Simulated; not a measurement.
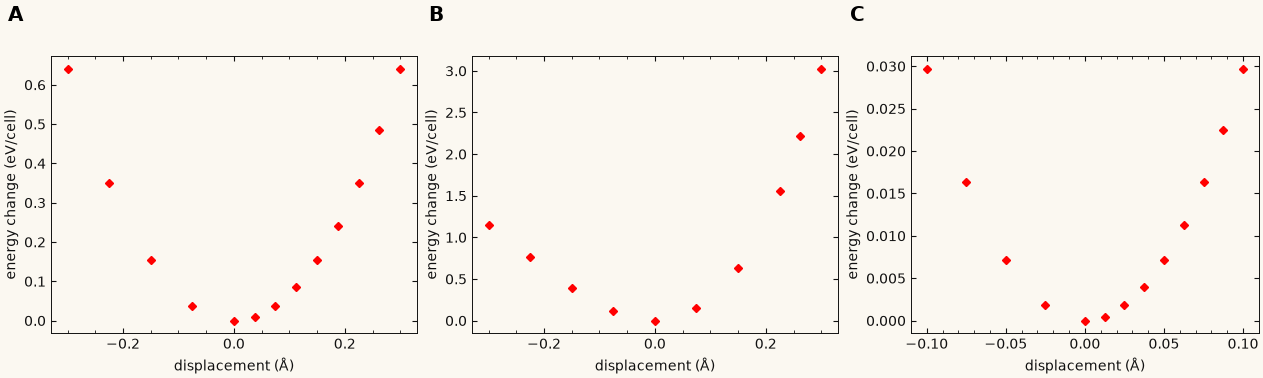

Each panel shows the energy change against displacement for one of these solids: AlGaN₂, P-4m2 (No. 115), 10.9 Å³/atom, moved element Ga, direction [0.0, 1.0, 0.0]; BN, P6_3mc (No. 186), 6.0 Å³/atom, moved element N, direction [0.0, 0.0, 1.0]; ZrO₂, Fm-3m (No. 225), 10.9 Å³/atom, moved element Zr, direction [0.70711, 0.70711, 0.0].

Calculation: all atoms of one element of a crystal moved along a line, all else fixed, by plane-wave density functional theory with PAW datasets, free energies less that of the undisturbed cell; scalar-relativistic. Level: r2SCAN, no spin polarisation.

Question: Which panel belongs to which solid?

Answer: A is AlGaN₂ (energy change from 0.0000 eV/cell to 0.6409 eV/cell); B is BN (energy change from 0.00 eV/cell to 3.03 eV/cell); C is ZrO₂ (energy change from 0.0000 eV/cell to 0.0297 eV/cell).

For AlGaN₂, limits of the calculation: reference crystal is not relaxed.

For BN, limits of the calculation: reference crystal is not relaxed.

For ZrO₂, limits of the calculation: reference crystal is not relaxed.

Run times: 28 of the runs behind this (r2SCAN single point; inputs of 3 to 4 atoms) needed 3.5 to 55 s of wall time each (median 7.9 s), on 1 to 2 threads of various Intel Xeon processors. The hosts were shared with other jobs. The program was a development build.
